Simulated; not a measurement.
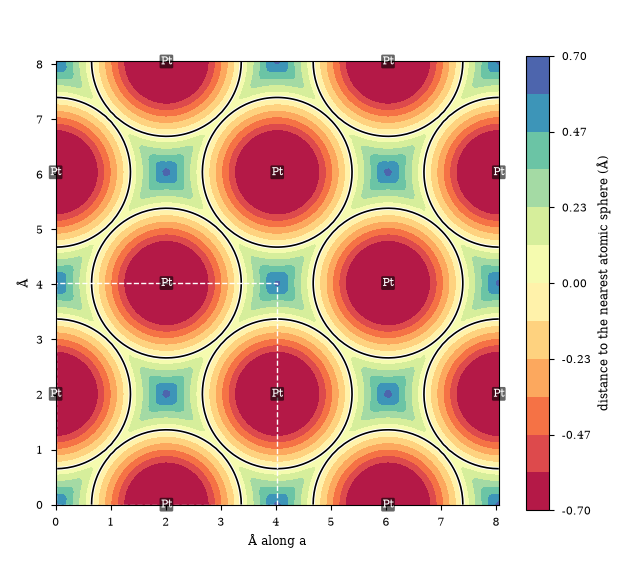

Map of the distance to the nearest atomic sphere in SnPt₃ (Pm-3m), computed on the section z = 0.500 (parallel to a and b; the dashed line is one cell). The black line marks the spheres' surfaces; positive values are empty space; unlabelled circles belong to atoms above or below the section.

The atoms' radii are covalent radii (Cordero): Sn 1.39 Å, Pt 1.36 Å.

The cell is taken from coordinates from a relaxation with DFT r2SCAN, scalar-relativistic, plane waves, PAW.

```cif
data_structure
_symmetry_space_group_name_H-M 'Pm-3m'
_symmetry_Int_Tables_number 221
_cell_length_a 4.0251
_cell_length_b 4.0251
_cell_length_c 4.0251
_cell_angle_alpha 90.000
_cell_angle_beta 90.000
_cell_angle_gamma 90.000
_cell_volume 65.21
loop_
_atom_site_label
_atom_site_type_symbol
_atom_site_symmetry_multiplicity
_atom_site_Wyckoff_symbol
_atom_site_fract_x
_atom_site_fract_y
_atom_site_fract_z
_atom_site_occupancy
Sn1 Sn 1 a 0.00000 0.00000 0.00000 1
Pt1 Pt 3 c 0.00000 0.50000 0.50000 1
```

**Where is the largest hole in this section, and how large is it?**

At 0.500, 0.500, 0.500 (fractional), where the distance reaches 0.65 Å; it is enclosed by 6 Pt in an octahedral arrangement. It is the largest hole of the crystal.

**How much of the crystal lies outside the spheres?**

About 34 % of the cell's volume, and 28 % of this section's area.

**What can pass through?**

The largest sphere that fits anywhere has a diameter of 1.31 Å; the largest that can travel through the crystal, about 0.5 Å.

A run of the r2SCAN cell relaxation behind this (4 atoms in its input) needed 43 s (wall time) on one thread of Intel Xeon 6975P-C (Granite Rapids), with a peak memory of 0.59 GiB. The command was `dft run input.yaml --threads 1 --pin off --max-ram 2560MiB --backend cpu --events-out ev --progress --plain --runs-dir out`. The host was shared, and the program was a development build.
